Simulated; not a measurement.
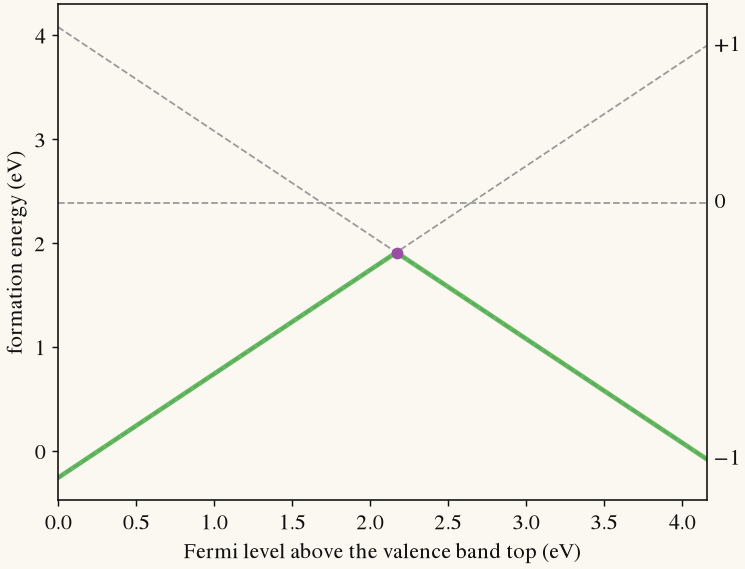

Caption: Formation energy of each charge state against the Fermi level for interstitial (added H) in BN. The thick line follows the lowest charge state; the axis spans the host's computed gap.

The stable charge changes at 2.17 eV (+1/−1) above the valence band top. Of the charges run, the lowest is +1 at the valence band top, +1 at mid-gap and −1 at the conduction band bottom, 4.16 eV higher. Charge 0 is never the lowest although its neighbours on both sides are, a negative-U behaviour. With the Fermi level at mid-gap the formation energy is 1.8 eV against the elements' standard states.

How it was computed, with an electronic-structure code: charge states of a point defect in a periodic supercell, each relaxed, energies over the elements' standard states with the Fermi level at the host's valence band top, point-charge and potential alignment terms added, no band filling term, levels over that top; plane waves with PAW datasets; energies extrapolated to zero smearing. Level: PBE with D3(BJ), allowed.

- host atoms in supercell: 32
- wave cutoff: 420 eV
- k mesh: 2×2×2
- occupations: Gaussian
- smearing width: 0.01 eV
- k shift: (0.5, 0.5, 0.5) (mesh steps)
- start displacement: 0.06 Å
- defect kind: interstitial
- added element: H
- defect place: (0.1875, 0.5, 0.8125) (fraction of the host cell vector)
- host gap: 4.161 eV
- static dielectric xx yy zz: (6.6, 6.6, 3.09)

Cell as given: a = 3.599 Å, b = 3.599 Å, c = 3.599 Å, α = 40.76°, β = 40.76°, γ = 40.76°; 2 atoms.

Note: charged cell in a neutralising background; coarse k mesh; potential alignment in doubt; random start near the defect, other minima possible; small supercell.

Wall time of the runs: PBE+D3(BJ) single point (32 atoms), 1.3 s on 4 threads of Intel Xeon Platinum 8259CL (Skylake/Cascade Lake); PBE+D3(BJ) relaxation (3 runs, 33 atoms), 25 to 78 s each on 4 threads of Arm Neoverse V2. Launch command: `dft run input.yaml --threads 4 --pin off --max-ram 10240MiB --backend cpu --events-out ev --progress --plain --runs-dir out`. Each time covers all that its run computed. The machines were shared, and the program was a development build.
